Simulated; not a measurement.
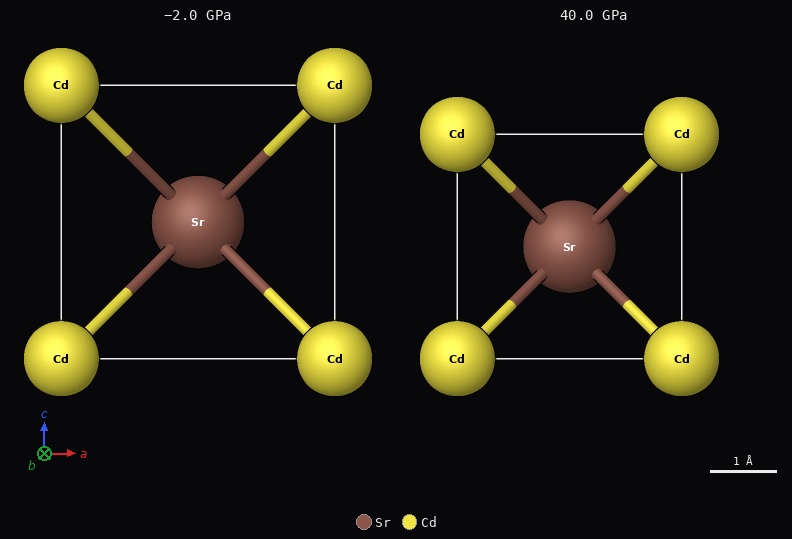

Crystalline SrCd (set up in Pm-3m), relaxed (cell and atoms) at several target pressures. The picture shows the first and the last member. A ball-and-stick model of the cell of the calculation, seen along the b axis.

Computed with an electronic-structure code: DFT r2SCAN, scalar-relativistic, plane waves, PAW. Set-up: plane-wave cutoff 500 eV; k-point mesh 10 × 10 × 10 at −2.0 to 5.0, 12 × 12 × 12 at 10.0 to 40.0 GPa; occupations gaussian; smearing width 0.1 eV; no spin polarisation; cell and atoms relaxed; force threshold 0.008 eV/Å.

```json
{"pressure (GPa)": "−2.0", "volume (Å³/atom)": "36.014", "a (Å)": "4.161"}
{"pressure (GPa)": "0.0", "volume (Å³/atom)": "33.070", "a (Å)": "4.044"}
{"pressure (GPa)": "2.0", "volume (Å³/atom)": "30.973", "a (Å)": "3.957"}
{"pressure (GPa)": "5.0", "volume (Å³/atom)": "?", "a (Å)": "?"}
{"pressure (GPa)": "10.0", "volume (Å³/atom)": "26.195", "a (Å)": "3.742"}
{"pressure (GPa)": "20.0", "volume (Å³/atom)": "23.198", "a (Å)": "3.593"}
{"pressure (GPa)": "40.0", "volume (Å³/atom)": "19.906", "a (Å)": "3.415"}
```

### Fill in the missing row.

Murnaghan's form V = V₀(1 + B′P/B₀)^(−1/B′), with V₀ = 33.070 Å³ from the row at zero pressure, fits the other rows with B₀ = 27.3 GPa and B′ = 3.65 (largest miss 0.045 Å³). At 5.0 GPa it gives 33.070 × (1 + 3.65 × 5.0/27.3)^(−1/3.65) = 28.742 Å³ per atom. The calculation gives 28.750 Å³/atom (a = 3.860 Å). The estimate is 0.008 Å³/atom too low. From the first member to the last: Sr–Sr 4.161 → 3.415 Å, Cd–Sr 3.603 → 2.957 Å.

The whole series:

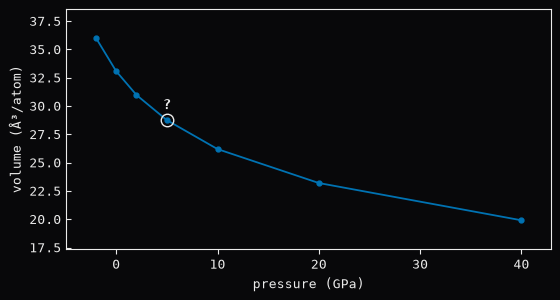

Whether another phase lies lower wasn't checked.

Time and hardware: 7 of the runs behind this (inputs of 2 atoms) needed 26 to 62 s of wall time each (median 41 s), on one thread of Arm Neoverse V1. Of these: r2SCAN cell relaxation, 39 s. Launch command: `dft run input.yaml --threads 1 --pin off --max-ram 2560MiB --backend cpu --events-out ev --progress --plain --runs-dir out`. The hosts were shared, and the program was a development build.
